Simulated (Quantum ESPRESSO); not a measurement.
## MoS2: band-structure run (part 1 of 2)

MoS2 (P-3m1, 6 atoms in the cell), computed with Kohn-Sham DFT of a periodic cell, r2SCAN, SG15 PBE 1.2, no spin polarisation (Quantum ESPRESSO 7.5).

The structure derives from a Materials Project entry.

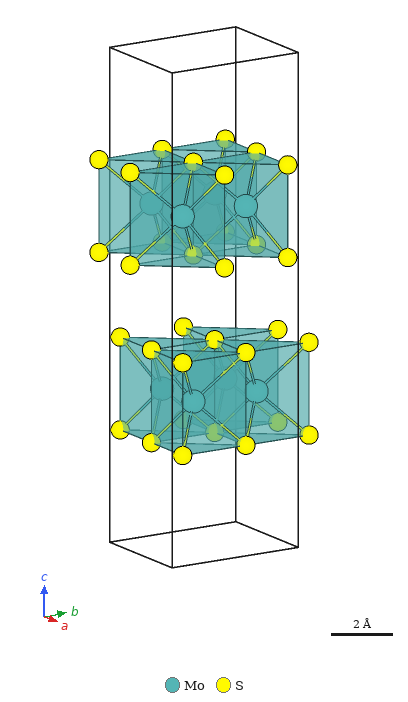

Figure 1. The input geometry (polyhedral view of the 2 × 2 repeat of the cell, with the vacuum cut short, seen slightly off an axis; polyhedra are completed across the faces of the cell). An atom can appear more than once, as a periodic image.

**The input**
```
&CONTROL
  calculation = 'scf'
  prefix = 'pwscf'
  outdir = './tmp'
  pseudo_dir = './pseudo'
  tprnfor = .true.
  tstress = .true.
  disk_io = 'low'
/
&SYSTEM
  ibrav = 0
  celldm(1) = 8
  nat = 6
  ntyp = 2
  ecutwfc = 70
  nbnd = 36
  input_dft = 'r2scan'
  occupations = 'smearing'
  smearing = 'fd'
  degauss = 0.00367493
  nosym = .true.
/
&ELECTRONS
  conv_thr = 1d-08
  electron_maxstep = 120
  mixing_beta = 0.5
/
ATOMIC_SPECIES
Mo    95.9500 Mo_ONCV_PBE-1.2.upf
S     32.0600 S_ONCV_PBE-1.2.upf
CELL_PARAMETERS alat
  0.7522388980446   0.0000000000000   0.0000000000000
 -0.3761194490223   0.6514579954213   0.0000000000000
  0.0000000000000   0.0000000000000   5.1189219493742
ATOMIC_POSITIONS crystal
Mo     0.3333333333    0.6666666667    0.8511602300
Mo     0.6666666667    0.3333333333    0.1488397700
S      0.6666666667    0.3333333333    0.7796253900
S      0.3333333333    0.6666666667    0.0772510000
S      0.6666666667    0.3333333333    0.9227490000
S      0.3333333333    0.6666666667    0.2203746100
K_POINTS automatic
7 7 1 0 0 0
```

**File bands.in**
```
&CONTROL
  calculation = 'bands'
  prefix = 'pwscf'
  outdir = './tmp'
  pseudo_dir = './pseudo'
  disk_io = 'low'
  verbosity = 'high'
/
&SYSTEM
  ibrav = 0
  celldm(1) = 8
  nat = 6
  ntyp = 2
  ecutwfc = 70
  nbnd = 36
  input_dft = 'r2scan'
  occupations = 'smearing'
  smearing = 'fd'
  degauss = 0.00367493
  nosym = .true.
/
&ELECTRONS
  conv_thr = 1d-08
  electron_maxstep = 120
  mixing_beta = 0.5
  diago_full_acc = .true.
  startingwfc = 'random'
/
ATOMIC_SPECIES
Mo    95.9500 Mo_ONCV_PBE-1.2.upf
S     32.0600 S_ONCV_PBE-1.2.upf
CELL_PARAMETERS alat
  0.7522388980446   0.0000000000000   0.0000000000000
 -0.3761194490223   0.6514579954213   0.0000000000000
  0.0000000000000   0.0000000000000   5.1189219493742
ATOMIC_POSITIONS crystal
Mo     0.3333333333    0.6666666667    0.8511602300
Mo     0.6666666667    0.3333333333    0.1488397700
S      0.6666666667    0.3333333333    0.7796253900
S      0.3333333333    0.6666666667    0.0772510000
S      0.6666666667    0.3333333333    0.9227490000
S      0.3333333333    0.6666666667    0.2203746100
K_POINTS crystal
61
 0.0000000000  0.0000000000  0.0000000000 1
 0.0555555556  0.0000000000  0.0000000000 1
 0.1111111111  0.0000000000  0.0000000000 1
 0.1666666667  0.0000000000  0.0000000000 1
 0.2222222222  0.0000000000  0.0000000000 1
 0.2777777778  0.0000000000  0.0000000000 1
 0.3333333333  0.0000000000  0.0000000000 1
 0.3888888889  0.0000000000  0.0000000000 1
 0.4444444444  0.0000000000  0.0000000000 1
 0.5000000000  0.0000000000  0.0000000000 1
 0.4666666667  0.0666666667  0.0000000000 1
 0.4333333333  0.1333333333  0.0000000000 1
 0.4000000000  0.2000000000  0.0000000000 1
 0.3666666667  0.2666666667  0.0000000000 1
 0.3333333333  0.3333333333  0.0000000000 1
 0.3030303030  0.3030303030  0.0000000000 1
 0.2727272727  0.2727272727  0.0000000000 1
 0.2424242424  0.2424242424  0.0000000000 1
 0.2121212121  0.2121212121  0.0000000000 1
 0.1818181818  0.1818181818  0.0000000000 1
 0.1515151515  0.1515151515  0.0000000000 1
 0.1212121212  0.1212121212  0.0000000000 1
 0.0909090909  0.0909090909  0.0000000000 1
 0.0606060606  0.0606060606  0.0000000000 1
 0.0303030303  0.0303030303  0.0000000000 1
 0.0000000000  0.0000000000  0.0000000000 1
 0.0000000000  0.0000000000  0.5000000000 1
 0.0500000000  0.0000000000  0.5000000000 1
 0.1000000000  0.0000000000  0.5000000000 1
 0.1500000000  0.0000000000  0.5000000000 1
 0.2000000000  0.0000000000  0.5000000000 1
 0.2500000000  0.0000000000  0.5000000000 1
 0.3000000000  0.0000000000  0.5000000000 1
 0.3500000000  0.0000000000  0.5000000000 1
 0.4000000000  0.0000000000  0.5000000000 1
 0.4500000000  0.0000000000  0.5000000000 1
 0.5000000000  0.0000000000  0.5000000000 1
 0.4722222222  0.0555555556  0.5000000000 1
 0.4444444444  0.1111111111  0.5000000000 1
 0.4166666667  0.1666666667  0.5000000000 1
 0.3888888889  0.2222222222  0.5000000000 1
 0.3611111111  0.2777777778  0.5000000000 1
 0.3333333333  0.3333333333  0.5000000000 1
 0.3095238095  0.3095238095  0.5000000000 1
 0.2857142857  0.2857142857  0.5000000000 1
 0.2619047619  0.2619047619  0.5000000000 1
 0.2380952381  0.2380952381  0.5000000000 1
 0.2142857143  0.2142857143  0.5000000000 1
 0.1904761905  0.1904761905  0.5000000000 1
 0.1666666667  0.1666666667  0.5000000000 1
 0.1428571429  0.1428571429  0.5000000000 1
 0.1190476190  0.1190476190  0.5000000000 1
 0.0952380952  0.0952380952  0.5000000000 1
 0.0714285714  0.0714285714  0.5000000000 1
 0.0476190476  0.0476190476  0.5000000000 1
 0.0238095238  0.0238095238  0.5000000000 1
 0.0000000000  0.0000000000  0.5000000000 1
 0.5000000000  0.0000000000  0.5000000000 1
 0.5000000000  0.0000000000  0.0000000000 1
 0.3333333333  0.3333333333  0.0000000000 1
 0.3333333333  0.3333333333  0.5000000000 1
```

Launch command:
```bash
OMP_NUM_THREADS=1 mpirun -n 4 pw.x -nk 2 -in pw.in > pw.out
OMP_NUM_THREADS=1 mpirun -n 4 pw.x -nk 4 -in bands.in > bands.out
```

**What the program printed**
```
This program is part of the open-source Quantum ESPRESSO suite
     for quantum simulation of materials; please cite
         "P. Giannozzi et al., J. Phys.:Condens. Matter 21 395502 (2009);
         "P. Giannozzi et al., J. Phys.:Condens. Matter 29 465901 (2017);
         "P. Giannozzi et al., J. Chem. Phys. 152 154105 (2020);
          URL
     in publications or presentations arising from this work. More details at

     IMPORTANT: XC functional enforced from input :
     Exchange-correlation= R2SCAN
                           (   0   0   0   0   0 497 498)
     Any further DFT definition will be discarded
     Please, verify this is what you really want

     K-points division:     npool     =       2
     Subspace diagonalization in iterative solution of the eigenvalue problem:
     a serial algorithm will be used

     --------------------
     sticks:   dense  smooth     PW     G-vecs:    dense   smooth      PW
     Min         345     345    105                50687    50687    8583
     Max         346     346    106                50698    50698    8596
     Sum         691     691    211               101385   101385   17179

     Using Slab Decomposition

     bravais-lattice index     =            0
     lattice parameter (alat)  =       8.0000  a.u.
     unit-cell volume          =    1284.3715 (a.u.)^3
     number of atoms/cell      =            6
     number of atomic types    =            2
     number of electrons       =        52.00
     number of Kohn-Sham states=           36
     kinetic-energy cutoff     =      70.0000  Ry
     charge density cutoff     =     280.0000  Ry
     scf convergence threshold =      1.0E-08
     mixing beta               =       0.5000
     number of iterations used =            8  plain     mixing
     Exchange-correlation= R2SCAN
                           (   0   0   0   0   0 497 498)

     celldm(1)=   8.000000  celldm(2)=   0.000000  celldm(3)=   0.000000
     celldm(4)=   0.000000  celldm(5)=   0.000000  celldm(6)=   0.000000

     crystal axes: (cart. coord. in units of alat)
               a(1) = (   0.752239   0.000000   0.000000 )
               a(2) = (  -0.376119   0.651458   0.000000 )
               a(3) = (   0.000000   0.000000   5.118922 )

     reciprocal axes: (cart. coord. in units 2 pi/alat)
               b(1) = (  1.329365  0.767509 -0.000000 )
               b(2) = (  0.000000  1.535018  0.000000 )
               b(3) = (  0.000000 -0.000000  0.195354 )

     PseudoPot. # 1 for Mo read from file:
     Mo_ONCV_PBE-1.2.upf
     Pseudo is Norm-conserving, Zval = 14.0
     Generated using ONCVPSP code by D. R. Hamann
     Using radial grid of  602 points,  6 beta functions with:
                l(1) =   0
                l(2) =   0
                l(3) =   1
                l(4) =   1
                l(5) =   2
                l(6) =   2

     PseudoPot. # 2 for S  read from file:
     S_ONCV_PBE-1.2.upf
     Pseudo is Norm-conserving, Zval =  6.0
     Generated using ONCVPSP code by D. R. Hamann
     Using radial grid of  602 points,  4 beta functions with:
                l(1) =   0
                l(2) =   0
                l(3) =   1
                l(4) =   1

     atomic species   valence    mass     pseudopotential
     Mo               14.00    95.95000     Mo( 1.00)
     S                 6.00    32.06000     S ( 1.00)

     No symmetry found

   Cartesian axes

     site n.     atom                  positions (alat units)
         1        Mo     tau(   1) = (  -0.0000000   0.4343053   4.3570228  )
         2        Mo     tau(   2) = (   0.3761194   0.2171527   0.7618992  )
         3        S      tau(   3) = (   0.3761194   0.2171527   3.9908415  )
         4        S      tau(   4) = (  -0.0000000   0.4343053   0.3954418  )
         5        S      tau(   5) = (   0.3761194   0.2171527   4.7234801  )
         6        S      tau(   6) = (  -0.0000000   0.4343053   1.1280804  )

     number of k points=    25  Fermi-Dirac smearing, width (Ry)=  0.0037
                       cart. coord. in units 2pi/alat
        k(    1) = (   0.0000000   0.0000000   0.0000000), wk =   0.0408163
        k(    2) = (   0.0000000   0.2192883   0.0000000), wk =   0.0816327
        k(    3) = (   0.0000000   0.4385767   0.0000000), wk =   0.0816327
        k(    4) = (   0.0000000   0.6578650   0.0000000), wk =   0.0816327
        k(    5) = (   0.1899093   0.1096442   0.0000000), wk =   0.0816327
        k(    6) = (   0.1899093   0.3289325   0.0000000), wk =   0.0816327
        k(    7) = (   0.1899093   0.5482209   0.0000000), wk =   0.0816327
        k(    8) = (   0.1899093   0.7675092   0.0000000), wk =   0.0816327
        k(    9) = (   0.1899093  -0.5482209   0.0000000), wk =   0.0816327
        k(   10) = (   0.1899093  -0.3289325   0.0000000), wk =   0.0816327
        k(   11) = (   0.1899093  -0.1096442   0.0000000), wk =   0.0816327
        k(   12) = (   0.3798185   0.2192883   0.0000000), wk =   0.0816327
        k(   13) = (   0.3798185   0.4385767   0.0000000), wk =   0.0816327
        k(   14) = (   0.3798185   0.6578650   0.0000000), wk =   0.0816327
        k(   15) = (   0.3798185   0.8771534   0.0000000), wk =   0.0816327
        k(   16) = (   0.3798185  -0.4385767   0.0000000), wk =   0.0816327
        k(   17) = (   0.3798185  -0.2192883   0.0000000), wk =   0.0816327
        k(   18) = (   0.3798185  -0.0000000   0.0000000), wk =   0.0816327
        k(   19) = (   0.5697278   0.3289325   0.0000000), wk =   0.0816327
        k(   20) = (   0.5697278   0.5482209   0.0000000), wk =   0.0816327
        k(   21) = (   0.5697278   0.7675092   0.0000000), wk =   0.0816327
        k(   22) = (   0.5697278   0.9867975   0.0000000), wk =   0.0816327
        k(   23) = (   0.5697278  -0.3289325   0.0000000), wk =   0.0816327
        k(   24) = (   0.5697278  -0.1096442   0.0000000), wk =   0.0816327
        k(   25) = (   0.5697278   0.1096442   0.0000000), wk =   0.0816327

     Dense  grid:   101385 G-vectors     FFT dimensions: (  36,  36, 225)

     WARNING: libxc functional with ID  497 depends
      on external parameters: check the user_guide of
      QE if you need to modify them or to check their
      default values.

     WARNING: libxc functional with ID  498 depends
      on external parameters: check the user_guide of
      QE if you need to modify them or to check their
      default values.

     Initial potential from superposition of free atoms

     starting charge      51.7773, renormalised to      52.0000

     negative rho (up,down):  2.427E-04 0.000E+00
     Starting wfcs are random

     Self-consistent Calculation

     iteration #  1     ecut=    70.00 Ry     beta= 0.50
     Davidson diagonalization with overlap
     c_bands:  2 eigenvalues not converged
     c_bands:  2 eigenvalues not converged
     c_bands:  4 eigenvalues not converged
     c_bands:  2 eigenvalues not converged
     c_bands:  3 eigenvalues not converged
     c_bands:  2 eigenvalues not converged
     c_bands:  1 eigenvalues not converged
     c_bands:  5 eigenvalues not converged
     c_bands:  2 eigenvalues not converged
     c_bands:  2 eigenvalues not converged
     c_bands:  2 eigenvalues not converged
     ethr =  1.00E-02,  avg # of iterations = 59.2

     total energy              =    5228.28254307 Ry
     estimated scf accuracy    <   42105.66630824 Ry

     iteration #  2     ecut=    70.00 Ry     beta= 0.50
     Davidson diagonalization with overlap
     ethr =  1.00E-02,  avg # of iterations = 53.3

     total energy              =    -461.30086889 Ry
     estimated scf accuracy    <   12189.87345407 Ry

     iteration #  3     ecut=    70.00 Ry     beta= 0.50
     Davidson diagonalization with overlap
     ethr =  1.00E-02,  avg # of iterations = 28.7

     total energy              =    -742.96597037 Ry
     estimated scf accuracy    <    5686.69639033 Ry

     iteration #  4     ecut=    70.00 Ry     beta= 0.50
     Davidson diagonalization with overlap
     ethr =  1.00E-02,  avg # of iterations =  8.4

     total energy              =    -564.64522384 Ry
     estimated scf accuracy    <    3901.10347725 Ry

     iteration #  5     ecut=    70.00 Ry     beta= 0.50
     Davidson diagonalization with overlap
     ethr =  1.00E-02,  avg # of iterations = 11.2

     total energy              =    -426.28459556 Ry
     estimated scf accuracy    <    2486.48303977 Ry

     iteration #  6     ecut=    70.00 Ry     beta= 0.50
     Davidson diagonalization with overlap
     ethr =  1.00E-02,  avg # of iterations =  8.7

     total energy              =    -484.05575464 Ry
     estimated scf accuracy    <    1210.08628448 Ry

     iteration #  7     ecut=    70.00 Ry     beta= 0.50
     Davidson diagonalization with overlap
     ethr =  1.00E-02,  avg # of iterations =  8.3

     negative rho (up,down):  5.697E-02 0.000E+00

     total energy              =    -357.52710680 Ry
     estimated scf accuracy    <    1760.34116963 Ry

     iteration #  8     ecut=    70.00 Ry     beta= 0.50
     Davidson diagonalization with overlap
     ethr =  1.00E-02,  avg # of iterations =  9.0

     negative rho (up,down):  1.101E-01 0.000E+00

     total energy              =    -378.70487147 Ry
     estimated scf accuracy    <     473.00862331 Ry

     iteration #  9     ecut=    70.00 Ry     beta= 0.50
     Davidson diagonalization with overlap
     ethr =  1.00E-02,  avg # of iterations =  8.2

     negative rho (up,down):  4.633E-03 0.000E+00

     total energy              =    -379.73404641 Ry
     estimated scf accuracy    <     513.03559108 Ry

     iteration # 10     ecut=    70.00 Ry     beta= 0.50
     Davidson diagonalization with overlap
     ethr =  1.00E-02,  avg # of iterations =  6.1

     negative rho (up,down):  8.001E-01 0.000E+00

     total energy              =    -367.33868394 Ry
     estimated scf accuracy    <     468.92488015 Ry

     iteration # 11     ecut=    70.00 Ry     beta= 0.50
     Davidson diagonalization with overlap
     ethr =  1.00E-02,  avg # of iterations = 14.2

     negative rho (up,down):  7.417E-02 0.000E+00

     total energy              =    -360.41693221 Ry
     estimated scf accuracy    <    3211.80360050 Ry

     iteration # 12     ecut=    70.00 Ry     beta= 0.50
     Davidson diagonalization with overlap
     ethr =  1.00E-02,  avg # of iterations =  6.7

     negative rho (up,down):  5.939E-01 0.000E+00

     total energy              =    -384.12531434 Ry
     estimated scf accuracy    <    1298.72205792 Ry

     iteration # 13     ecut=    70.00 Ry     beta= 0.50
     Davidson diagonalization with overlap
     ethr =  1.00E-02,  avg # of iterations =  6.5

     negative rho (up,down):  3.943E-01 0.000E+00

     total energy              =    -368.00019952 Ry
     estimated scf accuracy    <    1260.42779786 Ry

     iteration # 14     ecut=    70.00 Ry     beta= 0.50
     Davidson diagonalization with overlap
     ethr =  1.00E-02,  avg # of iterations =  5.7

     negative rho (up,down):  3.979E-01 0.000E+00

     total energy              =    -345.72538919 Ry
     estimated scf accuracy    <     767.25983914 Ry

     iteration # 15     ecut=    70.00 Ry     beta= 0.50
     Davidson diagonalization with overlap
     ethr =  1.00E-02,  avg # of iterations =  8.9

     negative rho (up,down):  3.644E-01 0.000E+00

     total energy              =    -358.93479038 Ry
     estimated scf accuracy    <      63.52268189 Ry

     iteration # 16     ecut=    70.00 Ry     beta= 0.50
     Davidson diagonalization with overlap
     ethr =  1.00E-02,  avg # of iterations =  4.2

     negative rho (up,down):  9.468E-01 0.000E+00

     total energy              =    -350.34730810 Ry
     estimated scf accuracy    <     260.58360041 Ry

     iteration # 17     ecut=    70.00 Ry     beta= 0.50
     Davidson diagonalization with overlap
     ethr =  1.00E-02,  avg # of iterations =  5.6

     negative rho (up,down):  7.522E-01 0.000E+00

     total energy              =    -354.60513812 Ry
     estimated scf accuracy    <      19.08321047 Ry

     iteration # 18     ecut=    70.00 Ry     beta= 0.50
     Davidson diagonalization with overlap
     ethr =  1.00E-02,  avg # of iterations =  5.2

     negative rho (up,down):  7.749E-01 0.000E+00

     total energy              =    -349.26185855 Ry
     estimated scf accuracy    <     206.44346733 Ry

     iteration # 19     ecut=    70.00 Ry     beta= 0.50
     Davidson diagonalization with overlap
     ethr =  1.00E-02,  avg # of iterations =  6.6

     negative rho (up,down):  5.308E-01 0.000E+00

     total energy              =    -354.17394142 Ry
     estimated scf accuracy    <     116.07995233 Ry

     iteration # 20     ecut=    70.00 Ry     beta= 0.50
     Davidson diagonalization with overlap
     ethr =  1.00E-02,  avg # of iterations =  2.8

     negative rho (up,down):  4.038E-01 0.000E+00

     total energy              =    -356.59960133 Ry
     estimated scf accuracy    <       5.84436533 Ry

     iteration # 21     ecut=    70.00 Ry     beta= 0.50
     Davidson diagonalization with overlap
     ethr =  1.00E-02,  avg # of iterations =  1.4

     negative rho (up,down):  1.268E-01 0.000E+00

     total energy              =    -356.53095952 Ry
     estimated scf accuracy    <       3.32099856 Ry

     iteration # 22     ecut=    70.00 Ry     beta= 0.50
     Davidson diagonalization with overlap
     ethr =  6.39E-03,  avg # of iterations =  1.6

     negative rho (up,down):  1.521E-02 0.000E+00

     total energy              =    -356.69551422 Ry
     estimated scf accuracy    <       0.59358464 Ry
```

Timing: the r2SCAN band structure behind this (6 atoms in its input) took 10 min on 4 MPI ranks of AMD EPYC 9R45 (Zen 5). The host was shared with other jobs.
